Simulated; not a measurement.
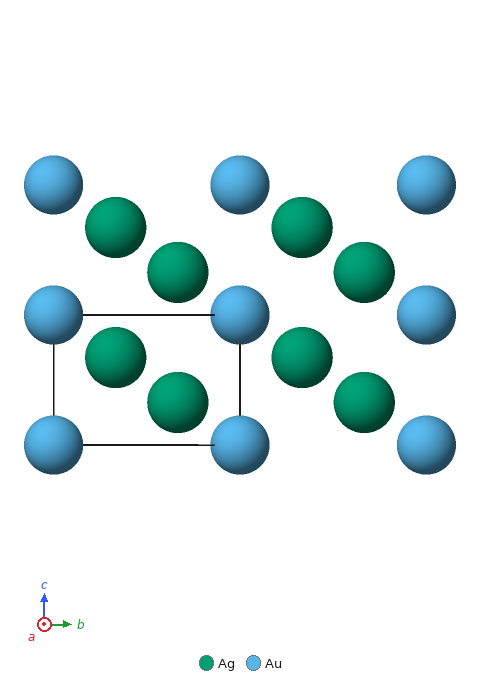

The picture looks along a close-packed row of the hexagonal mesh; c points upwards. Every atom sits on one of the three columns of the mesh; call them A, B, C in the order in which they first turn up. The sequence starts with the first layer at or above the cell's origin.

Ag₂Au. Coordinates: the end point of a relaxation with DFT PBE, scalar-relativistic, plane waves, PAW.

Question: List the layers of one repeat.

Answer: Au(A) – Ag(B) – Ag(C) (three layers in 2.83 Å).

Heights of the layers:

```
layer  atoms (column)  height (Å)  to next (Å)
    1           Au(A)        0.00         0.93
    2           Ag(B)        0.93         0.98
    3           Ag(C)        1.91         0.93
```

Run time: the PBE cell relaxation behind this (6 atoms in its input) took 2.7 min (wall time) on one thread of Arm Neoverse V2, with a peak memory of 0.74 GiB. The host was shared with other jobs. The program was a development build.
